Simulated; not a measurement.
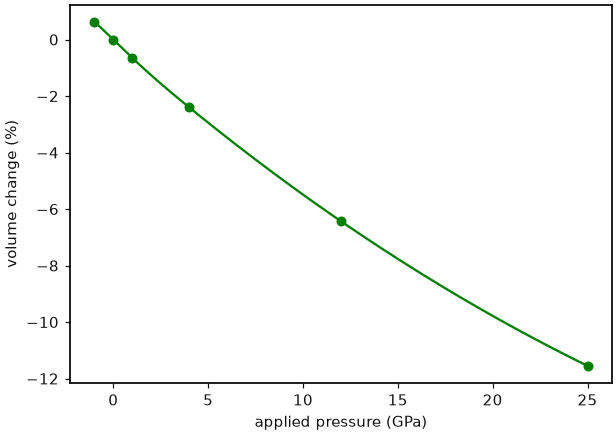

The figure shows the volume change against applied pressure for Ti₅Al₂C₃, space group R-3m (No. 166).

Starting cell:
```cif
data_structure
_symmetry_space_group_name_H-M 'P 1'
_symmetry_Int_Tables_number 1
_cell_length_a 16.1683
_cell_length_b 16.1683
_cell_length_c 16.1683
_cell_angle_alpha 10.809
_cell_angle_beta 10.809
_cell_angle_gamma 10.809
_cell_volume 129.11
loop_
_atom_site_label
_atom_site_type_symbol
_atom_site_fract_x
_atom_site_fract_y
_atom_site_fract_z
_atom_site_occupancy
Ti1 Ti 0.50000 0.50000 0.50000 1
Ti2 Ti 0.78460 0.78460 0.78460 1
Ti3 Ti 0.69020 0.69020 0.69020 1
Ti4 Ti 0.30980 0.30980 0.30980 1
Ti5 Ti 0.21540 0.21540 0.21540 1
Al1 Al 0.59610 0.59610 0.59610 1
Al2 Al 0.40390 0.40390 0.40390 1
C1 C 0.85990 0.85990 0.85990 1
C2 C 0.14010 0.14010 0.14010 1
C3 C 0.00000 0.00000 0.00000 1
```

Calculation: volume, enthalpy and cell of a crystal along a series of hydrostatic pressures at zero temperature, keeping its symmetry; changes are against the given cell; the k mesh follows the cell and the gap; plane waves with PAW datasets, Γ-centred k mesh; energies extrapolated to zero smearing. Level: PBEsol, no spin polarisation.

- wave cutoff: 420 eV
- occupations: Gaussian
- k mesh at zero pressure: 12×12×12
- smearing width at zero pressure: 0.1 eV

From this curve and the settings, what does the calculation give for the change of a and enthalpy change at the same points?

The change of a falls from 0.24 % at applied pressure −1 GPa to −4.42 % at 25 GPa. The enthalpy change rises from −0.08 eV/atom at applied pressure −1 GPa to 1.89 eV/atom at 25 GPa.

```csv
applied pressure (GPa),change of a (%),enthalpy change (eV/atom)
-1,0.24,-0.08
0,0.00,0.00
1,-0.25,0.08
4,-0.92,0.32
12,-2.47,0.93
25,-4.42,1.89
```

Run times: 6 timed runs behind this (inputs of 10 atoms) took 3.4 to 8.8 min of wall time each (median 4 min), on 2 threads of AMD EPYC (Zen 3) or Arm Neoverse V1. Of these: PBEsol cell relaxation, 8.8 min. Launch command: `dft run input.yaml --threads 2 --pin off --max-ram 5120MiB --backend cpu --events-out ev --progress --plain --runs-dir out`. The hosts were shared, so the times are rough. The program was a development build.
